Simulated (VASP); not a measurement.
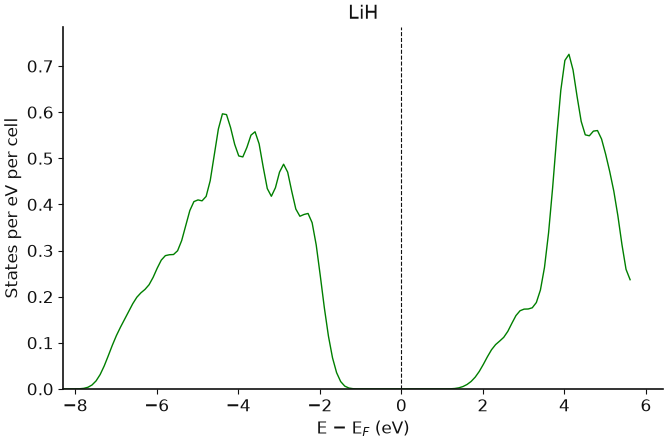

Density of states. Energies are counted from the Fermi level, put mid-gap where there is a gap. The DOS curve is built from the levels of the k mesh with Gaussians 0.55 eV wide, which also blur the band edges; ripples of that width can come from the mesh.

The material is rocksalt LiH, space group Fm-3m, 2 atoms in the primitive cell; cubic a = 3.972 Å.

Computed with VASP 6.6.1: r2SCAN, VASP PAW PBE potentials, release 64 (Li_sv, H), no spin polarisation, no spin-orbit coupling, 12×12×12 k mesh, 520 eV cutoff, Gaussian smearing of 0.03 eV.

> Metal or insulator, going by the density of states?

There is a gap; over the k points computed it is 3.57 eV (direct to within 0.02 eV).

The PAW data sets were made with another functional. LDA, GGA and most meta-GGA functionals understate gaps. The cell was derived from a database entry in an earlier step, so it needn't be the measured one.

The r2SCAN band structure behind this (2 atoms in its input) took 34 s of wall time on one MPI rank of Intel Xeon Platinum 8488C (Sapphire Rapids). The command was `mpirun -np 1 vasp_std > vasp.out`. The host was shared, so the time is rough.
